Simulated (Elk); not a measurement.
**Single-point calculation of FeB**

FeB (Cmcm, 4 atoms in the cell), computed with DFT, LDA (Perdew-Wang), all-electron APW+lo, Dirac cores, scalar-relativistic bands, spin-polarised (Elk 11.2.3 (patched build)).

The structure derives from a Materials Project entry. It belongs to a series of runs on one base structure; here: magnetic structure factors without spin-orbit coupling, Elk.

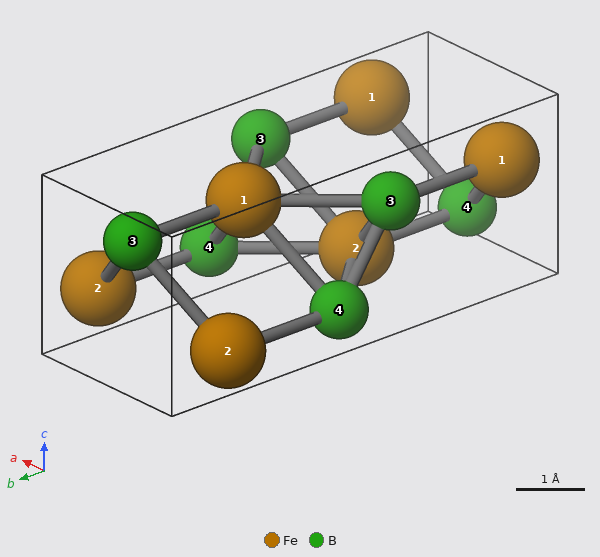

The structure as given in the input (ball-and-stick view of the cell 2 times as large as that of the calculation, set on its symmetry axes, seen at an oblique angle; atoms are numbered from 1 in the order of the input). Near neighbours in the crystal (not all of them lie inside the picture): Fe has 7 B at 2.15 to 2.18 Å; B has 2 B at 1.78 Å and 7 Fe at 2.15 to 2.18 Å.

Key numbers

```csv
quantity,value
outcome,converged
space group (tolerance 0.01 Å),Cmcm (63)
total energy,−2590.483950 hartree
Fermi energy,0.438680 hartree
hardware,"2 threads of Intel Xeon (Granite Rapids), 32 GiB of memory available, shared host"
wall time,2.6 min (CPU time 5.1 min)
peak memory,0.19 GiB
```

Remarks

The electronic state found may not be the lowest one. The program warns: core states of species 2 leak from the muffin-tin.

The input (elk.in)
```
tasks
  0
  195
  196

xctype
  3

rgkmax
  7.5

gmaxvr
  14.0

lmaxapw
  9

lmaxo
  7

lmaxi
  2

nrmtscf
  1.5

nempty
  14

epspot
  1e-06

epsengy
  1e-05

maxscl
  160

lradstp
  4

swidth
  0.0018375

hmaxvr
  7.0

reducebf
  0.5

spinpol
  .true.

sppath
  './'

avec
  2.74473501518 -7.16564359136 0.00000000000
  2.74473501518 7.16564359136 0.00000000000
  0.00000000000 0.00000000000 5.51945730054

atoms
  2
  'Fe.in'
  2
  0.854230140000 0.145769860000 0.750000000000   0.00000 0.00000 -0.50000
  0.145769860000 0.854230140000 0.250000000000   0.00000 0.00000 -0.50000
  'B.in'
  2
  0.566609740000 0.433390260000 0.750000000000   0.00000 0.00000 0.00000
  0.433390260000 0.566609740000 0.250000000000   0.00000 0.00000 0.00000

ngridk
  9 9 9
```

Launched with:
```bash
OMP_NUM_THREADS=2 elk
```

Standard output
```
┌─────────────────────────────────┐
│ Elk code version 11.2.3 started │
└─────────────────────────────────┘

┌──────────────────┐
│ Current task : 0 │
└──────────────────┘

Info(findsymcrys): atomic basis shift (lattice) :
  0.5000000000       0.000000000      0.5000000000
See GEOMETRY.OUT for new atomic positions

Warning(gndstate): core states of species 2 leak from the muffin-tin :   0.4791680211E-03

┌────────────────────┐
│ Current task : 195 │
└────────────────────┘

Info(sfacrho): density structure factors written to SFACRHO.OUT

 Energy window :   -1100000.000       1100000.000

┌────────────────────┐
│ Current task : 196 │
└────────────────────┘

Info(sfacmag): magnetic structure factors written to SFACMAG_j.OUT
 for magnetic components j =  1
 (this corresponds to the z-component of the magnetisation)

 Energy window :   -1100000.000       1100000.000

┌──────────────────┐
│ Elk code stopped │
└──────────────────┘
```

INFO.OUT (set-up, first and last loops)
```
┌─────────────────────────┐
│ Elk code version 11.2.3 │
└─────────────────────────┘

All units are atomic (Hartree, Bohr, etc.)

┌─────────────────────────────────────────────────┐
│ Ground-state run starting from atomic densities │
└─────────────────────────────────────────────────┘

Lattice vectors :
   2.744735015      -7.165643591       0.000000000
   2.744735015       7.165643591       0.000000000
   0.000000000       0.000000000       5.519457301

Reciprocal lattice vectors :
   1.144588689     -0.4384243528       0.000000000
   1.144588689      0.4384243528      -0.000000000
  -0.000000000       0.000000000       1.138370127

Unit cell volume      :    217.1110859
Brillouin zone volume :    1.142503675

Muffin-tin inner radius fraction :   0.1000000000E-01

Nuclei treated as point charges

Species : 1 (Fe)
 parameters loaded from : Fe.in
 name : iron
 nuclear charge    :   -26.00000000
 electronic charge :    26.00000000
 atomic mass :    101799.2075
 muffin-tin radius :    2.040000000
 number of radial points in muffin-tin :    749
 inner part over the whole radius :   0.9394825214E-02
 number on inner part of muffin-tin    :    529
 approximate nuclear radius :   0.7160107270E-04
 number of mesh points to nuclear radius :    266
 atomic positions (lattice), magnetic fields (Cartesian) :
  1 :   0.35423014  0.14576986  0.25000000    0.00000000  0.00000000 -0.50000000
  2 :  -0.35423014 -0.14576986 -0.25000000    0.00000000  0.00000000 -0.50000000

Species : 2 (B)
 parameters loaded from : B.in
 name : boron
 nuclear charge    :   -5.000000000
 electronic charge :    5.000000000
 atomic mass :    19707.24742
 muffin-tin radius :    1.530000000
 number of radial points in muffin-tin :    449
 inner part over the whole radius :   0.9933749197E-02
 number on inner part of muffin-tin    :    309
 approximate nuclear radius :   0.4534157419E-04
 number of mesh points to nuclear radius :    132
 atomic positions (lattice), magnetic fields (Cartesian) :
  1 :   0.06660974  0.43339026  0.25000000    0.00000000  0.00000000  0.00000000
  2 :  -0.06660974 -0.43339026 -0.25000000    0.00000000  0.00000000  0.00000000

Total number of atoms per unit cell :    4
Total muffin-tin volume :    101.1277921
 ratio of muffin-tin to unit cell volume :   0.4657882471

Spin treatment :
 spin-polarised
 global magnetic field (Cartesian) :    0.000000000       0.000000000       0.000000000
 collinear magnetisation in z-direction

Number of Bravais lattice symmetries :    8
Number of crystal symmetries         :    8
Crystal has inversion symmetry
Real symmetric eigensolver will be used

k-point grid :      9     9     9
k-point offset :    0.000000000       0.000000000       0.000000000
k-point set is reduced with full crystal symmetry group
Total number of k-points :      125

Muffin-tin radius times maximum |G+k| :    7.500000000
 using average radius
Maximum |G+k| for APW functions       :    4.201680672
Maximum (1/2)|G+k|²                   :    8.827060236
Maximum |G| for potential and density :    14.00000000
Constant for pseudocharge density :    7
 order of it for each species :   14  14
 order of it for pair densities of each species (exact exchange by exxq0 0: 15) :   14   7
Radial integration step length :    4

G-vector grid sizes :     35    35    25
Number of G-vectors :    10067

Maximum angular momentum used for
 APW functions            :    9
 outer part of muffin-tin :    7
 inner part of muffin-tin :    2

Total nuclear charge    :   -62.00000000
Total core charge       :    24.00000000
Total valence charge    :    38.00000000
Total excess charge     :    0.000000000
Total electronic charge :    62.00000000

Effective Wigner radius, rₛ :   0.9420354227

Number of empty states         :     56
Total number of valence states :    152
Total number of core states    :     24

Third-order local-orbitals added for an l without core states : T
Total number of local-orbitals :     60

Exchange-correlation functional :      3     0     0
 Perdew-Wang/Ceperley-Alder, Phys. Rev. B 45, 13244 (1992)
 gradient requirement :    0
 local density approximation (LDA)

Smearing type :    3
 Fermi-Dirac
Smearing width :   0.1837500000E-02
Effective electronic temperature (K) :    580.2366081

Mixing type :    3
 Broyden mixing, J. Phys. A: Math. Gen. 17, L317 (1984)

Kohn-Sham potential initialised from atomic data

┌──────────────────────────────┐
│ Self-consistent loop started │
└──────────────────────────────┘

┌─────────────────┐
│ Loop number : 1 │
└─────────────────┘

Energies :
 Fermi                       :     0.37525355800661
 sum of occupied eigenvalues :     -1490.4525213379
 electron kinetic            :      2614.3055190168
 core electron kinetic       :      2334.7503689715
 Coulomb                     :     -5090.9864691656
 Coulomb potential           :     -3963.4721091029
 nuclear-nuclear             :     -462.33534801820
 electron-nuclear            :     -5308.0059122114
 Hartree                     :      679.35479106392
 Madelung                    :     -3109.2504146142
 xc potential                :     -141.06148429439
 xc effective B-field        :    -0.17837742648357
 external B-field            :      0.0000000000000
 exchange                    :     -109.37385505707
 correlation                 :     -5.0812911749637
 electron entropic           :    -0.65410467168389E-03
 total energy                :     -2591.1367504856
 (external B-field energy excluded from total)

Charges :
 core                        :    24.00000000
 valence                     :    38.00000000
 interstitial                :    6.803244163
 muffin-tins (core leakage)
  species : 1 (Fe)
   atom 1                    :    23.94503654     ( -0.7429331035E-06)
   atom 2                    :    23.94503654     ( -0.7429331035E-06)
  species : 2 (B)
   atom 1                    :    3.653341378     (  0.4895733748E-03)
   atom 2                    :    3.653341378     (  0.4895733748E-03)
 total in muffin-tins        :    55.19675584
 total calculated charge     :    61.99898117
 total charge                :    62.00000000
 error                       :   0.1018834484E-02

Moments :
 interstitial                :  -0.3985142034E-01
 muffin-tins
  species : 1 (Fe)
   atom 1                    :    2.098804627
   atom 2                    :    2.098804627
  species : 2 (B)
   atom 1                    :  -0.4864023373E-01
   atom 2                    :  -0.4864023373E-01
 total in muffin-tins        :    4.100328786
 total moment                :    4.060477366

┌─────────────────┐
│ Loop number : 2 │
└─────────────────┘

Energies :
 Fermi                       :     0.37450516651685
 sum of occupied eigenvalues :     -1490.5346181727
 electron kinetic            :      2614.5314495425
 core electron kinetic       :      2334.6596513961
 Coulomb                     :     -5091.3758904771
 Coulomb potential           :     -3963.1931935754
 nuclear-nuclear             :     -462.33534801820
 electron-nuclear            :     -5309.0695201195
 Hartree                     :      680.02897766055
 Madelung                    :     -3109.7792936894
 xc potential                :     -141.65181064441
 xc effective B-field        :    -0.17769024207893
 external B-field            :      0.0000000000000
 exchange                    :     -109.40780522643
 correlation                 :     -5.0823332061820
 electron entropic           :    -0.65063862899716E-03
 total energy                :     -2591.3352300059
 (external B-field energy excluded from total)

Charges :
 core                        :    24.00000000
 valence                     :    38.00000000
 interstitial                :    6.784679321
 muffin-tins (core leakage)
  species : 1 (Fe)
   atom 1                    :    23.96407310     ( -0.7429329205E-06)
   atom 2                    :    23.96407310     ( -0.7429329205E-06)
  species : 2 (B)
   atom 1                    :    3.643587239     (  0.4897037045E-03)
   atom 2                    :    3.643587239     (  0.4897037045E-03)
 total in muffin-tins        :    55.21532068
 total calculated charge     :    61.99898179
 total charge                :    62.00000000
 error                       :   0.1018211001E-02

Moments :
 interstitial                :  -0.4257026378E-01
 muffin-tins
  species : 1 (Fe)
   atom 1                    :    2.094474361
   atom 2                    :    2.094474361
  species : 2 (B)
   atom 1                    :  -0.4897365084E-01
   atom 2                    :  -0.4897365084E-01
 total in muffin-tins        :    4.091001421
 total moment                :    4.048431157

RMS change in Kohn-Sham potential (target) :   0.2819664500     (  0.1000000000E-05)
Absolute change in total energy (target)   :   0.1984795203     (  0.1000000000E-04)

[... loops left out ...]

┌──────────────────┐
│ Loop number : 17 │
└──────────────────┘

Energies :
 Fermi                       :     0.43868017950480
 sum of occupied eigenvalues :     -1486.5900529835
 electron kinetic            :      2623.0410860296
 core electron kinetic       :      2335.1930152634
 Coulomb                     :     -5098.4151866014
 Coulomb potential           :     -3957.3285375710
 nuclear-nuclear             :     -462.33534801820
 electron-nuclear            :     -5329.1624370491
 Hartree                     :      693.08259846595
 Madelung                    :     -3119.7509178159
 xc potential                :     -152.21939111119
 xc effective B-field        :    -0.83208521007845E-01
 external B-field            :      0.0000000000000
 exchange                    :     -110.00074781443
 correlation                 :     -5.1081393806796
 electron entropic           :    -0.97197327337179E-03
 total energy                :     -2590.4839597401
 (external B-field energy excluded from total)

Charges :
 core                        :    24.00000000
 valence                     :    38.00000000
 interstitial                :    6.434256254
 muffin-tins (core leakage)
  species : 1 (Fe)
   atom 1                    :    24.36498234     ( -0.7429360345E-06)
   atom 2                    :    24.36498234     ( -0.7429360345E-06)
  species : 2 (B)
   atom 1                    :    3.417889531     (  0.4791680283E-03)
   atom 2                    :    3.417889531     (  0.4791680283E-03)
 total in muffin-tins        :    55.56574375
 total calculated charge     :    61.99898137
 total charge                :    62.00000000
 error                       :   0.1018630731E-02

Moments :
 interstitial                :  -0.1479387269E-01
 muffin-tins
  species : 1 (Fe)
   atom 1                    :    1.425747620
   atom 2                    :    1.425747620
  species : 2 (B)
   atom 1                    :  -0.3387740923E-01
   atom 2                    :  -0.3387740923E-01
 total in muffin-tins        :    2.783740422
 total moment                :    2.768946549

RMS change in Kohn-Sham potential (target) :   0.5629091723E-06 (  0.1000000000E-05)
Absolute change in total energy (target)   :   0.1043422344E-05 (  0.1000000000E-04)

Convergence targets achieved

┌──────────────────┐
│ Loop number : 18 │
└──────────────────┘

Energies :
 Fermi                       :     0.43868024960406
 sum of occupied eigenvalues :     -1486.5900391505
 electron kinetic            :      2623.0411009817
 core electron kinetic       :      2335.1930197729
 Coulomb                     :     -5098.4151915200
 Coulomb potential           :     -3957.3285345009
 nuclear-nuclear             :     -462.33534801820
 electron-nuclear            :     -5329.1624500163
 Hartree                     :      693.08260651450
 Madelung                    :     -3119.7509242695
 xc potential                :     -152.21939644955
 xc effective B-field        :    -0.83208722721858E-01
 external B-field            :      0.0000000000000
 exchange                    :     -110.00074831847
 correlation                 :     -5.1081393907340
 electron entropic           :    -0.97197742944242E-03
 total energy                :     -2590.4839502249
 (external B-field energy excluded from total)

Charges :
 core                        :    24.00000000
 valence                     :    38.00000000
 interstitial                :    6.434256132
 muffin-tins (core leakage)
  species : 1 (Fe)
   atom 1                    :    24.36498250     ( -0.7429363542E-06)
   atom 2                    :    24.36498250     ( -0.7429363542E-06)
  species : 2 (B)
   atom 1                    :    3.417889438     (  0.4791680211E-03)
   atom 2                    :    3.417889438     (  0.4791680211E-03)
 total in muffin-tins        :    55.56574387
 total calculated charge     :    61.99898137
 total charge                :    62.00000000
 error                       :   0.1018630961E-02

Moments :
 interstitial                :  -0.1480656630E-01
 muffin-tins
  species : 1 (Fe)
   atom 1                    :    1.425748855
   atom 2                    :    1.425748855
  species : 2 (B)
   atom 1                    :  -0.3387733114E-01
   atom 2                    :  -0.3387733114E-01
 total in muffin-tins        :    2.783743047
 total moment                :    2.768936481

┌──────────────────────────────┐
│ Self-consistent loop stopped │
└──────────────────────────────┘

Warning : core states of species 2 leak from the muffin-tin :   0.4791680211E-03

Wrote STATE.OUT
```

File SYMCRYS.OUT
```
(translation vectors and rotation matrices are in lattice coordinates)

   8 : nsymcrys

Crystal symmetry :    1
 spatial translation :
   0.000000000       0.000000000       0.000000000
 spatial rotation :
   1   0   0
   0   1   0
   0   0   1
 global spin rotation :
   1   0   0
   0   1   0
   0   0   1

Crystal symmetry :    2
 spatial translation :
   0.000000000       0.000000000       0.000000000
 spatial rotation :
  -1   0   0
   0  -1   0
   0   0  -1
 global spin rotation :
   1   0   0
   0   1   0
   0   0   1

Crystal symmetry :    3
 spatial translation :
  0.5000000000      0.5000000000       0.000000000
 spatial rotation :
   0  -1   0
  -1   0   0
   0   0   1
 global spin rotation :
   1   0   0
   0   1   0
   0   0   1

Crystal symmetry :    4
 spatial translation :
   0.000000000       0.000000000      0.5000000000
 spatial rotation :
   1   0   0
   0   1   0
   0   0  -1
 global spin rotation :
   1   0   0
   0   1   0
   0   0   1

Crystal symmetry :    5
 spatial translation :
   0.000000000       0.000000000      0.5000000000
 spatial rotation :
  -1   0   0
   0  -1   0
   0   0   1
 global spin rotation :
   1   0   0
   0   1   0
   0   0   1

Crystal symmetry :    6
 spatial translation :
  0.5000000000      0.5000000000       0.000000000
 spatial rotation :
   0   1   0
   1   0   0
   0   0  -1
 global spin rotation :
   1   0   0
   0   1   0
   0   0   1

Crystal symmetry :    7
 spatial translation :
  0.5000000000      0.5000000000      0.5000000000
 spatial rotation :
   0   1   0
   1   0   0
   0   0   1
 global spin rotation :
   1   0   0
   0   1   0
   0   0   1

Crystal symmetry :    8
 spatial translation :
  0.5000000000      0.5000000000      0.5000000000
 spatial rotation :
   0  -1   0
  -1   0   0
   0   0  -1
 global spin rotation :
   1   0   0
   0   1   0
   0   0   1
```

File EVALCORE.OUT
```
Species :    1 (Fe), atom :    1
 n =  1, l =  0, k =  1 :   -255.8866325
 n =  2, l =  0, k =  1 :   -29.35624163
 n =  2, l =  1, k =  1 :   -25.25681009
 n =  2, l =  1, k =  2 :   -24.79923562

Species :    1 (Fe), atom :    2
 n =  1, l =  0, k =  1 :   -255.8866325
 n =  2, l =  0, k =  1 :   -29.35624163
 n =  2, l =  1, k =  1 :   -25.25681009
 n =  2, l =  1, k =  2 :   -24.79923562

Species :    2 (B), atom :    1
 n =  1, l =  0, k =  1 :   -5.862092724

Species :    2 (B), atom :    2
 n =  1, l =  0, k =  1 :   -5.862092724
```

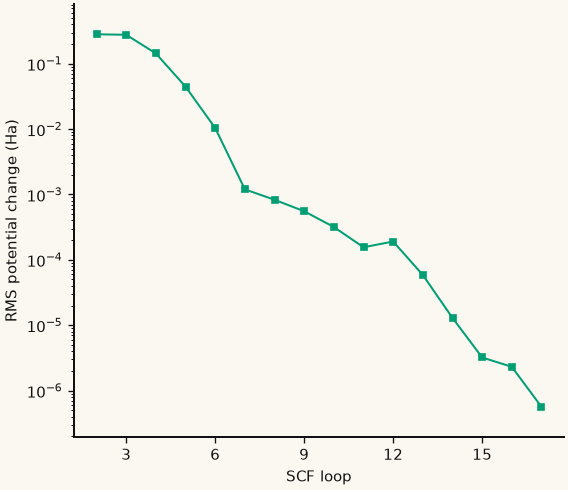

Convergence of the self-consistent field: RMS potential change against the SCF loop. The residual falls almost steadily, with no more than small rises.
